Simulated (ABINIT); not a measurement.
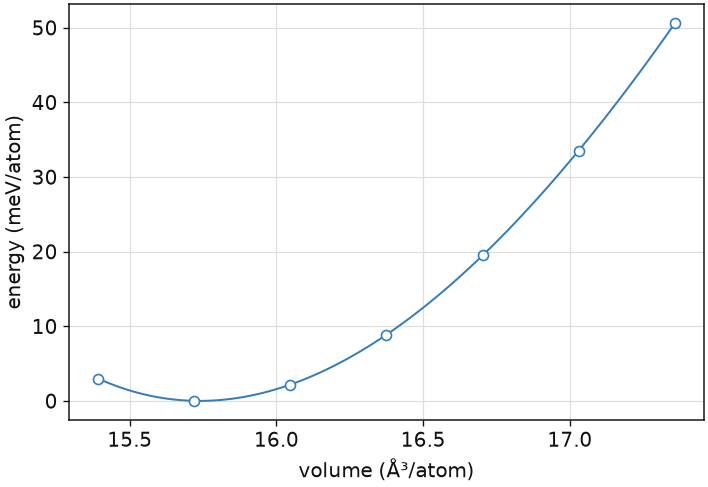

The figure shows the energy against volume for PrO, space group Fm-3m (No. 225).

Cell as given: a = 3.591 Å, b = 3.591 Å, c = 3.591 Å, α = 60.00°, β = 60.00°, γ = 60.00°; 2 atoms.

How it was computed, with ABINIT 10.8.3: plane-wave DFT, collinear spins; energies at scaled volumes of the given cell, shape and fractions fixed, counted from the fit's minimum, third-order Birch-Murnaghan fit. Level: PBE, collinear spin.

k mesh 9×9×9; occupations Fermi–Dirac; smearing width 0.05 eV; potentials JTH PAW PBE v2.0; wave cutoff 625.9 eV; program settings ecut fine grid 1224.51 eV.

This calculation gives: equilibrium volume 15.74 Å³/atom and bulk modulus 120 GPa.

Now Pr is replaced by Fe on all its sites, which gives FeO in the same structure. The second calculation uses k mesh 11×11×11. What happens?

The equilibrium volume falls from 15.74 to 10.00 Å³/atom (−36 %) and the bulk modulus rises from 120 to 186 GPa (+55 %).

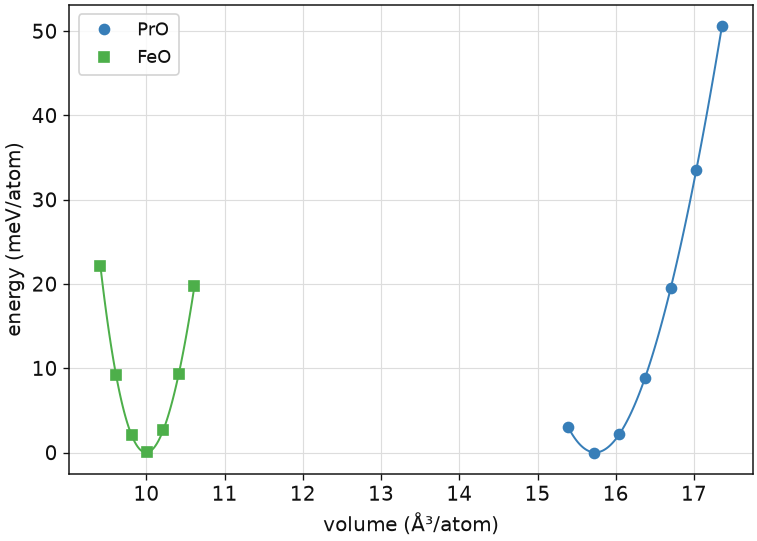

The two results together.

For PrO, limits of the calculation: may lie on a higher state; pressures at fixed basis lie under the slope of the energies.

For FeO, limits of the calculation: pressures at fixed basis lie under the slope of the energies; the cutoff is too low for a sound stress, which is left out.

V0 and the bulk modulus come from third-order Birch–Murnaghan fits.

Timing: of two timed runs behind this (PBE equation of state; inputs of 2 atoms), the shorter took 4.8 min of wall time and the longer 6.7 min, on one thread of Arm Neoverse V2. Launch command: `abinit run.abi > log 2>&1`. The hosts were shared, so the times are rough.
